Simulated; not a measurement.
# Run report: SiO₂, geometry relaxation (part 2 of 2)

SiO₂ (P4₂/mnm, 6 atoms in the cell); DFT, r2SCAN, plane waves, PAW, no spin polarisation; cutoff 500 eV, 4×4×7 k-mesh, Fermi–Dirac smearing of 0.1458 eV. The structure derives from an entry of the Crystallography Open Database.

Geometry of the input (Å; fractional positions):
```
4.1509  0.0000  0.0000
0.0000  4.1509  0.0000
0.0000  0.0000  2.6483
Si 0.0000  0.0000  0.0000
Si 0.5000  0.5000  0.5000
O  0.3059  0.3059  0.0000
O  0.1941  0.8059  0.5000
O  0.6941  0.6941  0.0000
O  0.8059  0.1941  0.5000
```

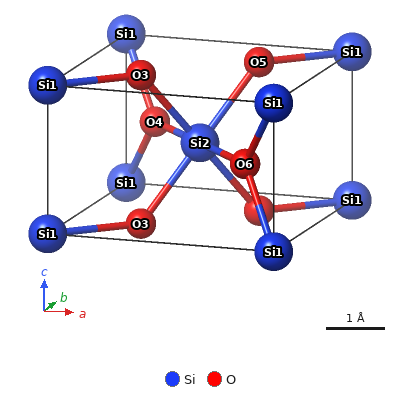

Fig. 1: The geometry at step 2 of the log (ball-and-stick view of the cell of the calculation, seen slightly off an axis; atoms are numbered from 1 in the order of the input).

## What the program printed, continued
```
Crystal: 6 atoms, lattice volume = 46.753 Å³
iter 1 solved again at ethr=4.18e-8 eV; its pass at ethr=3.10e-3 eV (dr2=1.34e-5 eV) is discarded
SCF iter   1: F=—  HF=-3559.336124 eV  |F-HF|=—  |Δ(HF+E_count)|=         —  Δρ=2.01e-4  dr2=1.30e-5  dr2_τ=6.86e-5  ethr=4.18e-8  ⟨swp⟩=2.6  Hψ=2465  notcnv=0
preconditioner: auto → Resta (q_TF=auto, 2.561 Å⁻¹)  ε∞=4.0  [insulator: Δε(μ)=6.511 eV  Ē_g=17.666 eV  σ=0.146 eV  W_gap=1.00  n_scr=10 (ndim 2)  ℏωp=30.7 eV  f_vac=0.000  D(μ)=0.00/eV (n_scr^D=0)  ε∞_Penn≈4.0]
SCF iter   2: F=—  HF=-3559.336132 eV  |F-HF|=—  |Δ(HF+E_count)|=   8.52e-6  Δρ=1.63e-4  dr2=8.64e-6  dr2_τ=2.80e-7  ethr=4.05e-8  ⟨swp⟩=2.0  Hψ=792  notcnv=0
SCF iter   3: F=—  HF=-3559.336130 eV  |F-HF|=—  |Δ(HF+E_count)|=   2.11e-6  Δρ=4.60e-5  dr2=5.67e-7  dr2_τ=8.50e-8  ethr=2.70e-8  ⟨swp⟩=2.0  Hψ=761  notcnv=0
SCF iter   4: F=-3559.336130 eV  HF=-3559.336130 eV  |F-HF|=2.28e-8  |Δ(HF+E_count)|=   9.84e-8  Δρ=1.51e-5  dr2=5.16e-8  dr2_τ=8.19e-9  ethr=4.39e-10  ⟨swp⟩=10.1  Hψ=3666  notcnv=0
SCF 4 converged in 4 iterations: F = -3559.336130 eV  dr2 = 5.16e-8
relax step   4: F+E_penalty+E_count = -3559.33613025 eV  Δ(F+E_penalty+E_count) = +4.602e-6 eV  max|allowed force component| = 3.613e-3 eV/Å  Δτ_max = 0.0005 Å  P = +0.004 GPa  Ω = 46.753 Å³  energy of the carried Pulay correction = -9.144e-4 eV  (4 SCF iters, dr2 threshold 1.40e-7 eV, accepted)
Crystal: 6 atoms, lattice volume = 46.751 Å³
iter 1 solved again at ethr=2.24e-9 eV; its pass at ethr=3.10e-3 eV (dr2=7.17e-7 eV) is discarded
SCF iter   1: F=—  HF=-3559.336133 eV  |F-HF|=—  |Δ(HF+E_count)|=         —  Δρ=4.95e-5  dr2=7.97e-7  dr2_τ=6.04e-6  ethr=2.24e-9  ⟨swp⟩=2.7  Hψ=2411  notcnv=0
preconditioner: auto → Resta (q_TF=auto, 2.561 Å⁻¹)  ε∞=4.0  [insulator: Δε(μ)=6.511 eV  Ē_g=17.667 eV  σ=0.146 eV  W_gap=1.00  n_scr=10 (ndim 2)  ℏωp=30.7 eV  f_vac=0.000  D(μ)=0.00/eV (n_scr^D=0)  ε∞_Penn≈4.0]
SCF iter   2: F=—  HF=-3559.336134 eV  |F-HF|=—  |Δ(HF+E_count)|=   1.97e-7  Δρ=4.14e-5  dr2=5.59e-7  dr2_τ=1.24e-8  ethr=2.24e-9  ⟨swp⟩=2.2  Hψ=793  notcnv=0
SCF iter   3: F=—  HF=-3559.336133 eV  |F-HF|=—  |Δ(HF+E_count)|=   2.26e-7  Δρ=1.23e-5  dr2=3.22e-8  dr2_τ=8.08e-9  ethr=1.75e-9  ⟨swp⟩=2.0  Hψ=751  notcnv=0
SCF iter   4: F=—  HF=-3559.336133 eV  |F-HF|=—  |Δ(HF+E_count)|=   1.35e-8  Δρ=4.48e-6  dr2=3.82e-9  dr2_τ=4.33e-10  ethr=1.01e-10  ⟨swp⟩=2.0  Hψ=696  notcnv=0
SCF iter   5: F=-3559.336133 eV  HF=-3559.336133 eV  |F-HF|=1.21e-10  |Δ(HF+E_count)|=   1.42e-9  Δρ=1.46e-6  dr2=6.11e-10  dr2_τ=5.28e-11  ethr=2.55e-12  ⟨swp⟩=7.1  Hψ=2663  notcnv=0
SCF 5 converged in 5 iterations: F = -3559.336133 eV  dr2 = 6.11e-10
  greatest PAW one-centre occupation: 0.868 electrons in one spin orbital (limit 2), on the O atom at site 4 (counted from 0), in its partial waves of l = 0
relax step   5: F+E_penalty+E_count = -3559.33613340 eV  Δ(F+E_penalty+E_count) = -3.148e-6 eV  max|allowed force component| = 4.408e-5 eV/Å  Δτ_max = 0.0002 Å  P = -0.001 GPa  Ω = 46.751 Å³  energy of the carried Pulay correction = -9.129e-4 eV  (5 SCF iters, dr2 threshold 8.16e-10 eV, accepted)
Initial wavefunctions: pseudopotential atomic-orbital guess (no wavefunctions were taken with the density)
iter 1 solved again at ethr=1.52e-7 eV; its pass at ethr=3.10e-3 eV (dr2=4.85e-5 eV) is discarded
SCF iter   1: F=—  HF=-3559.336858 eV  |F-HF|=—  |Δ(HF+E_count)|=         —  Δρ=2.46e-4  dr2=7.88e-7  dr2_τ=1.41e-6  ethr=1.52e-7  ⟨swp⟩=3.8  Hψ=3719  notcnv=0
preconditioner: auto → Resta (q_TF=auto, 2.561 Å⁻¹)  ε∞=4.0  [insulator: Δε(μ)=6.510 eV  Ē_g=17.666 eV  σ=0.146 eV  W_gap=1.00  n_scr=10 (ndim 2)  ℏωp=30.7 eV  f_vac=0.000  D(μ)=0.00/eV (n_scr^D=0)  ε∞_Penn≈4.0]
SCF iter   2: F=—  HF=-3559.336906 eV  |F-HF|=—  |Δ(HF+E_count)|=   4.86e-5  Δρ=1.97e-4  dr2=5.05e-7  dr2_τ=8.04e-6  ethr=2.46e-9  ⟨swp⟩=2.8  Hψ=794  notcnv=0
SCF iter   3: F=—  HF=-3559.336958 eV  |F-HF|=—  |Δ(HF+E_count)|=   5.17e-5  Δρ=1.70e-5  dr2=2.61e-8  dr2_τ=4.73e-8  ethr=1.58e-9  ⟨swp⟩=2.0  Hψ=793  notcnv=0
SCF iter   4: F=—  HF=-3559.336958 eV  |F-HF|=—  |Δ(HF+E_count)|=   2.30e-7  Δρ=2.98e-6  dr2=6.74e-10  dr2_τ=1.27e-9  ethr=8.16e-11  ⟨swp⟩=2.0  Hψ=774  notcnv=0
SCF iter   5: F=—  HF=-3559.336958 eV  |F-HF|=—  |Δ(HF+E_count)|=   5.29e-9  Δρ=9.13e-7  dr2=9.40e-11  dr2_τ=3.52e-11  ethr=2.11e-12  ⟨swp⟩=2.1  Hψ=715  notcnv=0
SCF iter   6: F=-3559.336958 eV  HF=-3559.336958 eV  |F-HF|=3.55e-11  |Δ(HF+E_count)|=  1.72e-10  Δρ=2.07e-7  dr2=5.45e-12  dr2_τ=5.83e-12  ethr=1.00e-12  ⟨swp⟩=6.3  Hψ=2334  notcnv=0
SCF 6 converged in 6 iterations: F = -3559.336958 eV  dr2 = 5.45e-12
relax step   6: F+E_penalty+E_count = -3559.33695835 eV  Δ(F+E_penalty+E_count) = -8.250e-4 eV  max|allowed force component| = 1.738e-4 eV/Å  Δτ_max = 0.0000 Å  P = -0.031 GPa  Ω = 46.751 Å³  stress off target by 3.33e-2 GPa  SCF on the basis re-selected at this cell (its energy is not comparable with the rows above)  (6 SCF iters)
basis re-selected at this cell: Δ(F+E_penalty+E_count) = -8.250e-4 eV, ΔP = -0.031 GPa vs the last step (what re-selecting the basis moved, of the pressure what is left beyond the Pulay correction that the steps carried, after the strain that the cell walked since its last selection, with what the two solves' SCF thresholds leave and, on support functions, any second-order correction that the steps lacked; it is no measure of the basis error at this ecutwfc). This SCF's stress stands 3.33e-2 GPa from its target on what of the cell is left free (relax.cell.stress_tol is 5.00e-2 GPa) and its largest allowed force component is 1.74e-4 eV/Å (relax.f_tol is 1.00e-3 eV/Å): within both
SCF converged after 6 iterations
Free energy (F): -3559.336958 eV
Harris-Foulkes:  -3559.336958 eV  (|F-HF|=3.55e-11)
Internal energy: -3559.336958 eV  (E = F + TS)
E sigma→0 (E₀):  -3559.336958 eV
Fermi energy:    13.412734 eV
--- Per-component energies (eV) ---
  E_band       = 42.540308
  E_kinetic    = 820.110858
  E_local      = -1224.686203  (includes V_loc(G=0)·N_el)
  E_nonlocal   = 231.720878
  E_hartree    = 437.806278
  E_xc         = -404.022720
  E_vxc        = -533.681035  (∫ρ·V_xc dr)
  E_paw        = -1683.066327  (= ΣΔE_a)
  E_vpaw       = -158.445746  (= ΣTr[D̂ρ^β])
  E_aug_tail   = 0.004657  (compensation charges beyond the density's cutoff)
  E_vtau       = 31.904288  (kinetic-family band-sum trace: ∫τ·v_τ [+ j·A + Jᵃ·Aᵃ] dr)
  E_ewald      = -1736.923750
  E_core_change = -0.280630  (= ΣΔE_core)
  E_smearing   = -0.000000  (= −TS)
  E_closure    = 0.000000  (closes the sum)
  Σ components = -3559.336958   (vs F -3559.336958, Δ=0.00e0)
--- Forces (eV/Å), atoms counted from 1 ---
  atom   1  Si     0.00000000     0.00000000     0.00000000
  atom   2  Si    -0.00000000     0.00000000     0.00000000
  atom   3  O      0.00017382     0.00017382     0.00000000
  atom   4  O     -0.00017382     0.00017382     0.00000000
  atom   5  O     -0.00017382    -0.00017382     0.00000000
  atom   6  O      0.00017382    -0.00017382     0.00000000
  max |Σ_I F_I| component: 1.30e-18 eV/Å
--- Stress (GPa, compression-positive) ---
       -0.033323       0.000000       0.000000
        0.000000      -0.033323       0.000000
        0.000000       0.000000      -0.027391
  P = ⅓ Tr σ = -0.0313 GPa (-0.313 kbar)
--- Band table (eV; the first three rows and the last of 24) ---
  k-point 0: bands = ["-13.3917", "-9.8180", "-9.8180", "-9.5541", "-0.9003", "3.6375", "3.6375", "3.8106", "4.6813", "4.9622", "6.9587", "6.9587", "7.6154", "9.2370", "9.2370", "10.1157", "16.6261"]
  k-point 1: bands = ["-13.1209", "-9.6849", "-9.6849", "-9.5378", "-0.7854", "3.8680", "3.8680", "3.9942", "4.1114", "4.5661", "6.0916", "6.0916", "6.7131", "9.0314", "9.0314", "9.8623", "17.5565"]
  k-point 2: bands = ["-12.3588", "-9.6568", "-9.3629", "-9.3629", "-0.5294", "3.1247", "3.1440", "4.3861", "4.3861", "4.5859", "4.5859", "4.9762", "5.3755", "8.4011", "8.4011", "9.0606", "18.8409"]
  k-point 23: bands = ["-10.4841", "-10.4841", "-9.3043", "-9.3043", "-0.5611", "-0.5611", "2.0424", "2.0424", "5.5117", "5.5117", "5.5490", "5.5490", "8.3636", "8.3636", "8.4756", "8.4756", "18.4191"]
--- Relaxed structure (5 steps of the walk, 5 accepted, 1 SCFs on fresh bases) ---
  F+E_penalty+E_count = -3559.33695835 eV   max|allowed force component| = 1.738e-4 eV/Å   (the final SCF, on the basis selected at the relaxed cell)
  cell:  # Å, volume = 46.7514 Å³
    - [4.185354857646779, 7.864992573651546e-36, 0.0]
    - [7.864992573651546e-36, 4.185354857646779, 0.0]
    - [0.0, 0.0, 2.6688850357407294]
  atoms:
    - { symbol: Si, position: [4.625404981597602e-21, -2.1766611678106036e-21, 0.0] }
    - { symbol: Si, position: [0.5, 0.5, 0.5] }
    - { symbol: O, position: [0.3061040339564425, 0.3061040339564425, 0.0] }
    - { symbol: O, position: [0.1938959660435575, 0.8061040339564424, 0.5] }
    - { symbol: O, position: [0.6938959660435575, 0.6938959660435575, 0.0] }
    - { symbol: O, position: [0.8061040339564424, 0.1938959660435575, 0.5] }
```

## File rho_z.tsv
```
# z_ang	rho[e/angstrom^3]
# format = dft-planar-average/11
# lattice	4.185354858	0.000000000	0.000000000
# lattice	0.000000000	4.185354858	0.000000000
# lattice	0.000000000	0.000000000	2.668885036
# sites	6
# site	14	0.000000000	-0.000000000	0.000000000
# site	14	2.092677429	2.092677429	1.334442518
# site	8	1.281154005	1.281154005	0.000000000
# site	8	0.811523423	3.373831434	1.334442518
# site	8	2.904200852	2.904200852	0.000000000
# site	8	3.373831434	0.811523423	1.334442518
0.000000	9.072246e-1
0.133444	8.624755e-1
0.266889	7.478796e-1
0.400333	6.120015e-1
0.533777	5.096875e-1
0.667221	4.734049e-1
0.800666	5.096875e-1
0.934110	6.120015e-1
1.067554	7.478796e-1
1.200998	8.624755e-1
1.334443	9.072246e-1
1.467887	8.624755e-1
1.601331	7.478796e-1
1.734775	6.120015e-1
1.868220	5.096875e-1
2.001664	4.734049e-1
2.135108	5.096875e-1
2.268552	6.120015e-1
2.401997	7.478796e-1
2.535441	8.624755e-1
```

## Trajectory as extended XYZ (Å, eV, eV/Å), 6 frames, from step=1 to step=6
```
6
Lattice="4.1509 0.0000 0.0000 0.0000 4.1509 0.0000 0.0000 0.0000 2.6483" Properties=species:S:1:pos:R:3:forces:R:3 step=1 energy=-3559.30854 pressure_GPa=8.43
Si    0.0000    0.0000    0.0000    0.0000   0.0000   0.0000
Si    2.0754    2.0754    1.3242    0.0000   0.0000   0.0000
O     1.2697    1.2697    0.0000   -0.0949  -0.0949   0.0000
O     0.8057    3.3452    1.3242    0.0949  -0.0949   0.0000
O     2.8811    2.8811    0.0000    0.0949   0.0949   0.0000
O     3.3452    0.8057    1.3242   -0.0949   0.0949   0.0000
6
Lattice="4.1664 0.0000 0.0000 0.0000 4.1664 0.0000 0.0000 0.0000 2.6565" Properties=species:S:1:pos:R:3:forces:R:3 step=2 energy=-3559.32768 pressure_GPa=4.63
Si    0.0000    0.0000    0.0000    0.0000   0.0000   0.0000
Si    2.0832    2.0832    1.3282    0.0000   0.0000   0.0000
O     1.2745    1.2745    0.0000   -0.0377  -0.0377   0.0000
O     0.8087    3.3577    1.3282    0.0377  -0.0377   0.0000
O     2.8920    2.8920    0.0000    0.0377   0.0377   0.0000
O     3.3577    0.8087    1.3282   -0.0377   0.0377   0.0000
6
Lattice="4.1846 0.0000 0.0000 0.0000 4.1846 0.0000 0.0000 0.0000 2.6683" Properties=species:S:1:pos:R:3:forces:R:3 step=3 energy=-3559.33614 pressure_GPa=0.16
Si    0.0000    0.0000    0.0000    0.0000   0.0000   0.0000
Si    2.0923    2.0923    1.3342    0.0000   0.0000   0.0000
O     1.2807    1.2807    0.0000    0.0060   0.0060   0.0000
O     0.8116    3.3729    1.3342   -0.0060   0.0060   0.0000
O     2.9039    2.9039    0.0000   -0.0060  -0.0060   0.0000
O     3.3729    0.8116    1.3342    0.0060  -0.0060   0.0000
6
Lattice="4.1855 0.0000 0.0000 0.0000 4.1855 0.0000 0.0000 0.0000 2.6689" Properties=species:S:1:pos:R:3:forces:R:3 step=4 energy=-3559.33613 pressure_GPa=0.00
Si    0.0000    0.0000    0.0000    0.0000   0.0000   0.0000
Si    2.0927    2.0927    1.3344    0.0000   0.0000   0.0000
O     1.2813    1.2813    0.0000   -0.0036  -0.0036   0.0000
O     0.8114    3.3740    1.3344    0.0036  -0.0036   0.0000
O     2.9042    2.9042    0.0000    0.0036   0.0036   0.0000
O     3.3740    0.8114    1.3344   -0.0036   0.0036   0.0000
6
Lattice="4.1854 0.0000 0.0000 0.0000 4.1854 0.0000 0.0000 0.0000 2.6689" Properties=species:S:1:pos:R:3:forces:R:3 step=5 energy=-3559.33613 pressure_GPa=-0.00
Si    0.0000    0.0000    0.0000    0.0000   0.0000   0.0000
Si    2.0927    2.0927    1.3344    0.0000   0.0000   0.0000
O     1.2812    1.2812    0.0000    0.0000   0.0000   0.0000
O     0.8115    3.3738    1.3344    0.0000   0.0000   0.0000
O     2.9042    2.9042    0.0000    0.0000   0.0000   0.0000
O     3.3738    0.8115    1.3344    0.0000   0.0000   0.0000
6
Lattice="4.1854 0.0000 0.0000 0.0000 4.1854 0.0000 0.0000 0.0000 2.6689" Properties=species:S:1:pos:R:3:forces:R:3 step=6 energy=-3559.33696 pressure_GPa=-0.03
Si    0.0000    0.0000    0.0000    0.0000   0.0000   0.0000
Si    2.0927    2.0927    1.3344    0.0000   0.0000   0.0000
O     1.2812    1.2812    0.0000    0.0002   0.0002   0.0000
O     0.8115    3.3738    1.3344   -0.0002   0.0002   0.0000
O     2.9042    2.9042    0.0000   -0.0002  -0.0002   0.0000
O     3.3738    0.8115    1.3344    0.0002  -0.0002   0.0000
```

## Summary

```csv
quantity,value
outcome,converged
space group (tolerance 0.01 Å),P4₂/mnm (136)
electrons treated,32
free energy,−3559.3370 eV
Fermi energy,13.413 eV
gap on the k-point mesh,6.51 eV
pressure,−0.03 GPa
final volume,46.75 Å³
largest force (length of the vector) at the end,under 0.001 eV/Å
final cell,"a = 4.185 Å, b = 4.185 Å, c = 2.669 Å, α = 90.00°, β = 90.00°, γ = 90.00°"
hardware,"1 thread of Arm Neoverse V2, 24 GiB of memory available, shared host"
wall time,20 s
peak memory,0.41 GiB
```

## Remarks

Settings noted for this run: relax.f_tol set to 0.001; relax.max_displacement set to 0.3; scf.n_extra_bands set to 1; scf.mixing.algorithm set to msr1; scf.mixing.beta set to 0.2; scf.mixing.ndim set to 2.
